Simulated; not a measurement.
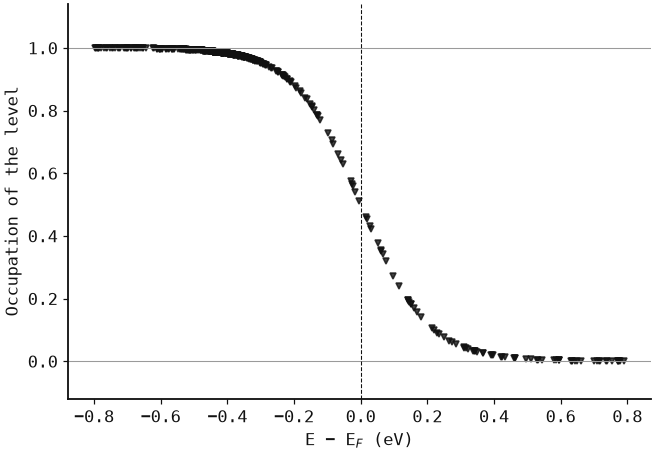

Occupations of the one-electron levels of the k mesh against their energy, from a run on EuGe$_{3}$Rh, space group I4mm, 5 atoms in the cell, with the program.

Which smearing scheme was used (Fermi-Dirac, Gaussian, Methfessel-Paxton or cold), and about what width?

Answer. Fermi-Dirac smearing with a width of 0.1 eV. The occupations stay between 0 and 1 and have long exponential tails; the slope at the Fermi level is 1/(4 × width).

Time and hardware: the run behind this (5 atoms in its input) took 2.2 min of wall time on one thread of Arm Neoverse V1. The host was shared, so the time is rough. The program was a development build.
